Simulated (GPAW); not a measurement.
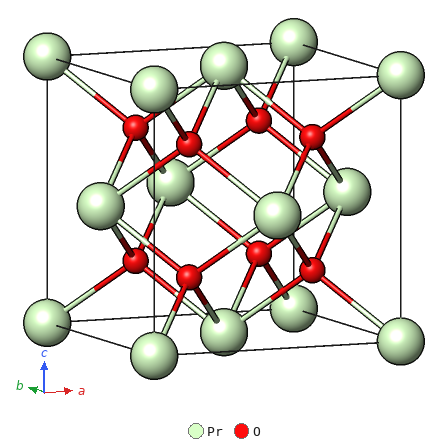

System: PrO₂, space group Fm-3m (No. 225). The picture shows the conventional cell.

Structure:
```
Pr O
1.0
     0.00000    2.69050    2.69050
     2.69050    0.00000    2.69050
     2.69050    2.69050    0.00000
Pr O
1 2
Direct
  0.00000 0.00000 0.00000
  0.75000 0.75000 0.75000
  0.25000 0.25000 0.25000
```

Method: PAW DFT in plane waves, on a grid or in atomic orbitals, collinear spins; energies at scaled volumes of the given cell, shape and fractions fixed, counted from the fit's minimum, third-order Birch-Murnaghan fit (GPAW 26.7.0). Level: PBE, collinear spin.

k mesh 9×9×9; occupations Fermi–Dirac; smearing width 0.05 eV; potentials GPAW PAW data sets (gpaw data 1.2.1); wave cutoff 800 eV; program settings basis pw.

What does the calculation give for the energy and pressure against volume? The volume takes the values 12.20, 12.46, 12.72, 12.98, 13.24, 13.50, 13.76 Å³/atom.

A third-order Birch–Murnaghan fit gives V0 = 13.41 Å³/atom, B0 = 165 GPa and B′ = 4.6. The energy is 65.93 meV/atom at volume 12.20 Å³/atom and 4.66 meV/atom at 13.76 Å³/atom; the lowest computed point is at volume 13.50 Å³/atom (0.37 meV/atom). The pressure falls from 19.00 GPa at volume 12.20 Å³/atom to −4.25 GPa at 13.76 Å³/atom, and changes sign near 13.40 Å³/atom.

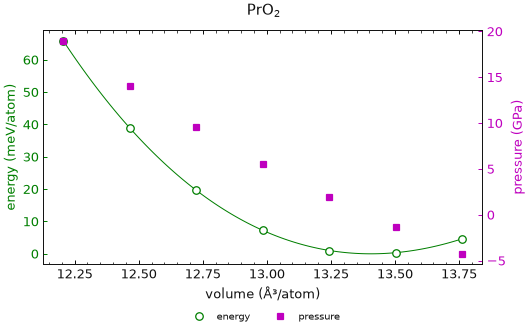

Caveats: compensation charges of f shells cut short; may lie on a higher state.

Run time: the PBE equation of state behind this (3 atoms in its input) took 17 min (wall time) on one thread of Arm Neoverse V1. The host was shared, so the time is rough.
